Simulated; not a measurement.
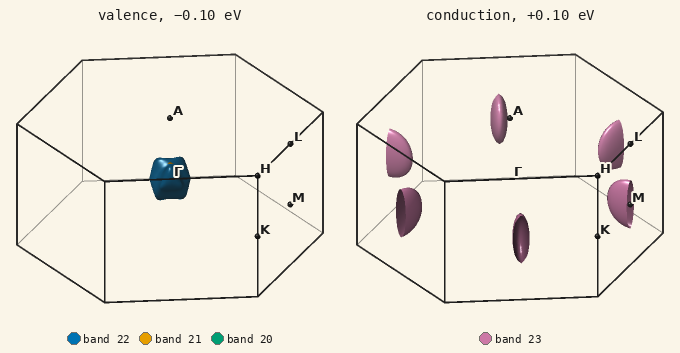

CaZn2P2 (P-3m1): constant-energy surfaces at both band edges (energies from each edge).

The calculation used DFT PBEsol, scalar-relativistic, plane waves, PAW; levels and slopes on a dense k mesh at the converged density. No spin polarisation. k mesh for the levels: 24×24×14. Cell and positions as given, without relaxation (residual pressure −3 GPa).

Masses come from a second pass at points close to the extrema; at the energies drawn a band may no longer be parabolic.

Q: Is the gap direct or indirect, and how large does the calculation make it?

A: The gap is indirect, 0.79 eV at this level of theory, which underestimates gaps and can reorder valleys that lie close.

Q: Give the valleys and their effective masses.

A: Valence band (extrema up to 0.10 eV from the edge): one maximum at Γ, two bands meeting there, with masses of 0.098 and 0.45 mₑ along x, 0.099 and 0.45 mₑ along y and 0.58 mₑ along z. Band 22 forms the valence edge; band 21 meets it there and band 20 begins 0.09 eV lower (at Γ).
Conduction band (extrema up to 0.10 eV from the edge): three equivalent minima at M, principal masses 0.13, 1.10 and 1.19 mₑ. Band 23 forms the conduction edge.

Where one band's surface lies inside another's, the outer one hides all or part of it.

Spin-orbit coupling, left out here, can split bands that meet at an edge and change their masses.

The run behind this (5 atoms in its input) took 98 s of wall time on 2 threads of Arm Neoverse N1, with a peak memory of 1.1 GiB. Launch command: `dft run input.yaml --threads 2 --pin off --max-ram 5120MiB --backend cpu --events-out ev --progress --plain --runs-dir out`. The host was shared, and the program was a development build.
